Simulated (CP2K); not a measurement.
# InRh (Pm-3m) in CP2K: reference runs, part 2 of 2

CP2K 2026.2. The steps go on from the part before.

## 10. Equation of state, PBE

This step only gathers the single runs of the series.

What came out:

```yaml
Equilibrium_volume: 17.16 Å³/atom
Bulk_modulus: 150 GPa
Pressure_derivative_of_the_bulk_modulus: 5.0
```

Energy against volume, from the lowest point:
| volume (Å³/atom) | energy (meV/atom) |
| --- | --- |
| 15.343 | 112.61 |
| 15.670 | 72.50 |
| 15.996 | 42.19 |
| 16.323 | 20.72 |
| 16.649 | 7.09 |
| 16.976 | 0.45 |
| 17.302 | 0.00 |

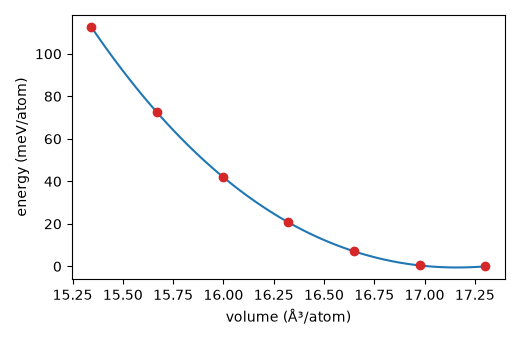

The points and the Birch-Murnaghan fit.

Caveat: the basis of atomic orbitals isn't converged, which shifts pressures, moduli and gaps. PBE usually gives volumes a little too large and moduli too small.

## 11. Single point, PBE (atoms moved at random, drawn with an rms of 0.05 Å)

Contents of inrh_scf.inp:

```
&GLOBAL
  PROJECT inrh_scf
  RUN_TYPE ENERGY_FORCE
  PRINT_LEVEL LOW
&END GLOBAL
&FORCE_EVAL
  METHOD QS
  STRESS_TENSOR ANALYTICAL
  &DFT
    BASIS_SET_FILE_NAME BASIS_MOLOPT_UZH
    POTENTIAL_FILE_NAME POTENTIAL_UZH
    &MGRID
      CUTOFF 450
      REL_CUTOFF 60
      NGRIDS 4
    &END MGRID
    &QS
      METHOD GPW
      EPS_DEFAULT 1.0E-10
    &END QS
    &KPOINTS
      SCHEME MONKHORST-PACK 8 8 8
      GAMMA_CENTERED T
      SYMMETRY T
      SYMMETRY_BACKEND SPGLIB
    &END KPOINTS
    &SCF
      SCF_GUESS ATOMIC
      EPS_SCF 1.0E-6
      MAX_SCF 100
      ADDED_MOS 13
      CHOLESKY OFF
      EPS_EIGVAL 1.0E-7
      &DIAGONALIZATION ON
        ALGORITHM STANDARD
      &END DIAGONALIZATION
      &MIXING ON
        METHOD BROYDEN_MIXING
        ALPHA 0.4
        BETA 1.5
        NBUFFER 8
      &END MIXING
      &SMEAR ON
        METHOD FERMI_DIRAC
        ELECTRONIC_TEMPERATURE [K] 580.226
      &END SMEAR
    &END SCF
    &XC
      &XC_FUNCTIONAL PBE
      &END XC_FUNCTIONAL
    &END XC
    &PRINT
      &KPOINTS ON
      &END KPOINTS
      &MULLIKEN ON
      &END MULLIKEN
      &MO ON
        ENERGIES T
        OCCUPATION_NUMBERS T
        &EACH
          QS_SCF 0
        &END EACH
        ADD_LAST NUMERIC
      &END MO
      &LOWDIN ON
      &END LOWDIN
      &HIRSHFELD ON
        SHAPE_FUNCTION DENSITY
      &END HIRSHFELD
      &E_DENSITY_CUBE ON
        STRIDE 1
      &END E_DENSITY_CUBE
      &V_HARTREE_CUBE ON
        STRIDE 1
      &END V_HARTREE_CUBE
      &ELF_CUBE ON
        STRIDE 1
      &END ELF_CUBE
    &END PRINT
  &END DFT
  &SUBSYS
    &CELL
      ABC 3.1960000000 3.1960000000 3.1960000000
      ALPHA_BETA_GAMMA 90.0000000000 90.0000000000 90.0000000000
      PERIODIC XYZ
    &END CELL
    &COORD
      In  1.5309159600 1.5798946600 1.5494879160
      Rh  -0.0105116440 -0.0420305960 -0.0173926320
    &END COORD
    &KIND In
      BASIS_SET TZVP-MOLOPT-PBE-GTH-q13
      POTENTIAL GTH-PBE-q13
    &END KIND
    &KIND Rh
      BASIS_SET TZVP-MOLOPT-PBE-GTH-q17
      POTENTIAL GTH-PBE-q17
    &END KIND
    &PRINT
      &ATOMIC_COORDINATES ON
      &END ATOMIC_COORDINATES
      &CELL ON
      &END CELL
      &SYMMETRY ON
      &END SYMMETRY
    &END PRINT
  &END SUBSYS
  &PRINT
    &FORCES ON
    &END FORCES
    &STRESS_TENSOR ON
    &END STRESS_TENSOR
  &END PRINT
&END FORCE_EVAL
```

Command:

```sh
OMP_NUM_THREADS=1 cp2k.psmp -i inrh_scf.inp -o inrh_scf.out
```

The run converged. Its results:

* Free energy: -4514.1329 eV
* Pressure: 8.9 GPa
* Largest force: 0.490 eV/Å
* Band gap on the k mesh: none (metal or under the smearing width)
* Mulliken charges: In +0.04; Rh -0.04 e
* Hirshfeld charges: In +0.10; Rh -0.10 e

Forces on the atoms (eV/Å):
```
In   0.401 -0.169  0.221
Rh  -0.402  0.172 -0.223
```

Stress tensor (GPa, compression positive):
```
 8.75 -0.21  0.27
-0.21  8.97 -0.12
 0.27 -0.12  8.94
```

Levels at points of the mesh, in eV from the Fermi level:
```csv
k point,band 11,band 12,band 13,band 14,band 15,band 16,band 17,band 18,band 19,band 20
"(0.00, 0.00, 0.00)",-3.44,-3.44,-1.25,-1.25,-1.25,4.54,4.54,4.55,10.90,12.02
"(0.00, 0.00, 0.50)",-6.26,-3.44,-2.67,-2.67,-1.36,0.03,10.17,10.68,10.87,11.74
"(0.00, 0.50, 0.00)",-6.26,-3.44,-2.67,-2.67,-1.36,0.03,10.16,10.66,10.89,11.74
"(0.00, 0.50, 0.50)",-3.06,-2.45,-2.43,-1.81,-1.81,-0.53,2.91,3.66,9.89,11.89
"(0.50, 0.00, 0.00)",-6.25,-3.45,-2.67,-2.67,-1.36,0.03,10.27,10.67,10.79,11.81
"(0.50, 0.00, 0.50)",-3.08,-2.44,-2.40,-1.82,-1.82,-0.53,2.91,3.66,9.88,11.88
"(0.50, 0.50, 0.00)",-3.07,-2.44,-2.41,-1.82,-1.82,-0.53,2.91,3.66,9.88,11.88
"(0.50, 0.50, 0.50)",-4.87,-4.87,-0.48,-0.48,0.20,4.24,4.26,4.29,5.70,5.73
```

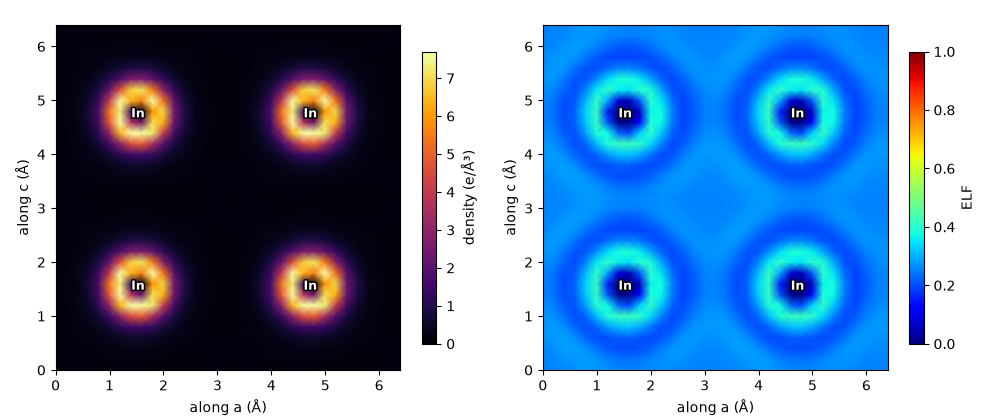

Density (left) and ELF (right) in the ac plane at y = 0.494 (fractional), which holds In. Only atoms in the plane are labelled.

Caveat: Mulliken charges move with the basis; the basis of atomic orbitals isn't converged, which shifts pressures, moduli and gaps.

## 12. Overview

```csv
task,cell,NGRIDS,gap on the mesh (eV),pressure (GPa)
single point,as given,5,none,8.5
equation of state,as given,4,-,-
single point,"atoms moved at random, drawn with an rms of 0.05 Å",4,none,8.9
```

Alike in all rows: level PBE; potentials or basis POTENTIAL_UZH In GTH-PBE-q13, Rh GTH-PBE-q17; TZVP-MOLOPT-PBE-GTH basis; no spin polarisation; k mesh 8 × 8 × 8; smearing fermi-dirac 0.05 eV.

Caveats: the basis of atomic orbitals isn't converged, which shifts pressures, moduli and gaps.

Absolute energies hang on the potentials; compare differences alone.
